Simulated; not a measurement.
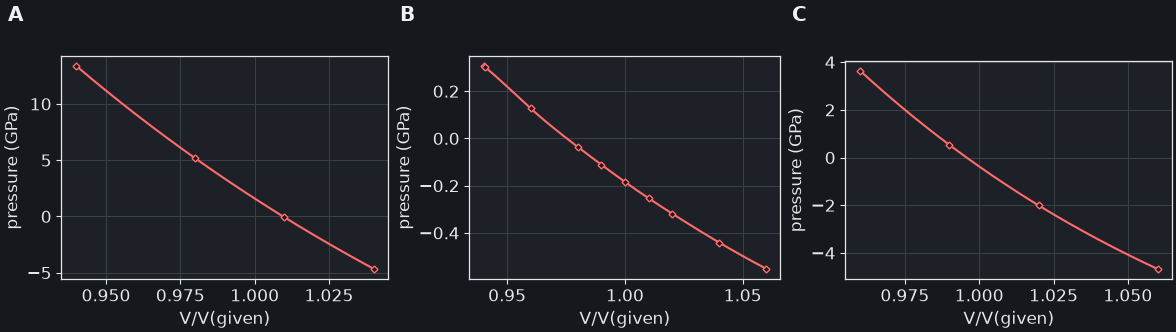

Each panel shows the pressure against V/V(given) for one of these solids: Ag, P6_3/mmc (No. 194), 18.0 Å³/atom; C, R-3m (No. 166), 14.6 Å³/atom; Na, Im-3m (No. 229), 38.0 Å³/atom.

How it was computed, with an electronic-structure code: periodic Kohn-Sham DFT of a crystal at fixed atoms, scaled to the stated factor times the given cell; pressure positive in compression, energy less spherical unpolarised free atoms. Level: PBE.

Q: Which panel belongs to which solid?

A: A is C (pressure from −4.7 GPa to 13.4 GPa); B is Na (pressure from −0.552 GPa to 0.307 GPa); C is Ag (pressure from −4.673 GPa to 3.632 GPa).

For Ag, limits of the calculation: field gradient without spin-orbit coupling on heavy atoms; no gap: field gradients move with the k mesh; the atomic fractions, and in a volume scan the shape, are frozen while scaling, which makes layered, chain and framework solids too stiff.

For C, limits of the calculation: no gap: field gradients move with the k mesh; the atomic fractions, and in a volume scan the shape, are frozen while scaling, which makes layered, chain and framework solids too stiff.

Time and hardware: 18 timed runs behind this took 3.1 to 22 s of wall time each (median 4.6 s), on one thread of Arm Neoverse V1 or Intel Xeon Platinum 8259CL (Skylake/Cascade Lake). The hosts were shared with other jobs. The program was a development build.
